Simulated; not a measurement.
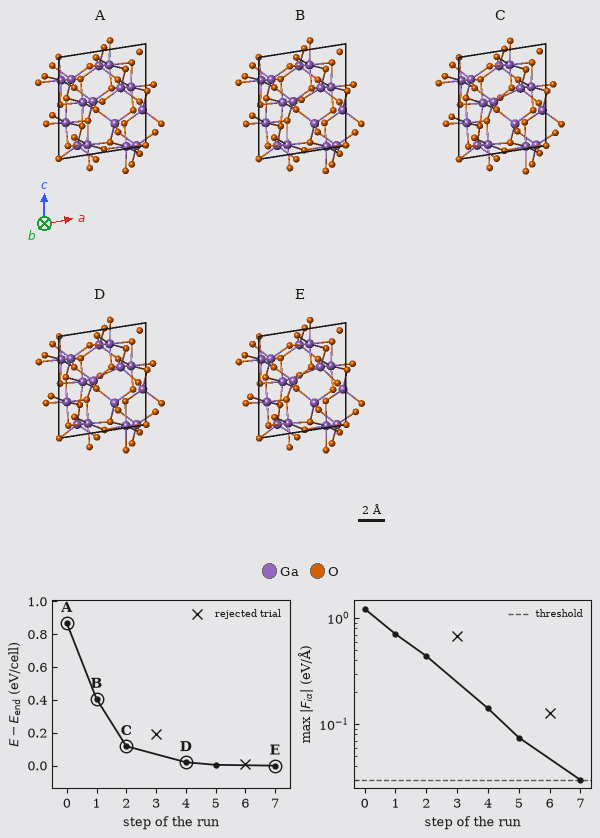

Frames of a relaxation of a defect cell of composition Ga₅O₈, marked on the history of the run. The picture is a ball-and-stick view of the cell of the calculation (origin shifted), seen along the b axis.

Theory: DFT PBEsol, scalar-relativistic, plane waves, PAW. Settings: plane-wave cutoff 420 eV; k-point mesh 2 × 2 × 2; occupations gaussian; smearing width 0.02 eV; mesh shifted by (0.5, 0.5, 0.5); collinear spin; atoms relaxed in a fixed cell; force threshold 0.03 eV/Å; at most 40 steps.

Q: What happens along the run?

A: The atom that moves furthest is an O atom (0.50 Å along [−1 −1 2]). By element the largest moves are O 0.50 Å, Ga 0.13 Å. The lattice vectors keep their values. Near-neighbour distances that change, for instance: Ga–O 2.089 → 1.947 Å, Ga–O 1.943 → 2.079 Å, Ga–O 2.050 → 1.918 Å, Ga–O 2.066 → 1.945 Å. Bond angles that change, for instance: O–Ga–O 80.1° → 95.3°, O–Ga–O 81.8° → 96.0°, O–Ga–O 82.8° → 95.8°. After 5 accepted moves (7 points after the start) the energy has fallen by 0.869 eV per cell of the calculation. The largest force component goes from 1.2 to 0.03 eV/Å. The line search rejected the trial steps at points 3, 6 of the run, counted from 0. From step 0 to 1: an O atom moves most (0.17 Å), energy −0.462 eV per cell of the calculation. From step 1 to 2: an O atom moves most (0.20 Å), energy −0.288 eV per cell of the calculation. From step 2 to 4: an O atom moves most (0.08 Å), energy −97.6 meV per cell of the calculation. From step 4 to 7: O atoms move most (0.07 Å), energy −20.9 meV per cell of the calculation.

Limits of the set-up: the periodic images lie only 7.5 Å apart, so the values are limited by the cell's size.

Time and hardware: the PBEsol relaxation behind this (39 atoms in its input) needed 4.7 min of wall time on 8 threads of Arm Neoverse V1, with a peak memory of 3.4 GiB. Command: `dft run input.yaml --threads 8 --pin off --max-ram 16384MiB --backend cpu --events-out ev --progress --plain --runs-dir out`. The host was shared, and the program was a development build.
